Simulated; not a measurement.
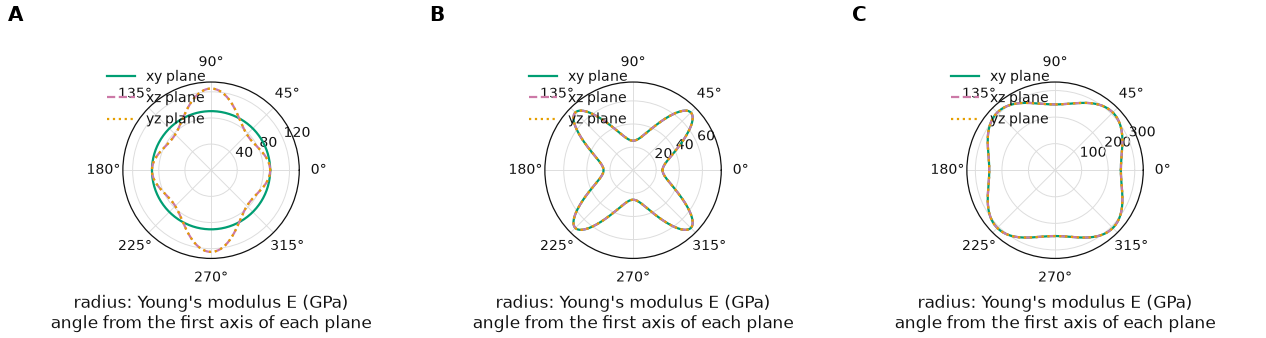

Each panel shows the Young's modulus as a function of direction in the xy, xz and yz planes for one of these solids: MgO, Fm-3m (No. 225), 9.4 Å³/atom, ions relaxed; Ti, Fm-3m (No. 225), 16.3 Å³/atom, ions relaxed; ZnS, P6_3mc (No. 186), 19.4 Å³/atom, ions relaxed.

Calculation: elastic stress-strain coefficients at zero temperature from small strains of the given cell, Voigt order xx yy zz yz xz xy, Cartesian axes of the cell vectors; plane waves with PAW datasets, Γ-centred k mesh. Level: PBE, no spin polarisation.

### Which panel belongs to which solid?

A is ZnS (E along x, y, z: 90.4, 90.4, 125 GPa); B is Ti (E along x, y, z: 25.5, 25.5, 25.5 GPa); C is MgO (E along x, y, z: 248, 248, 248 GPa).

For Ti, limits of the calculation: metal sensitive to the k mesh.

Cost: 3 timed runs behind this (PBE elastic-constant) took 4.1 s to 11 min of wall time each, on one thread of various Intel Xeon processors. The hosts were shared, so the times are rough. The program was a development build.
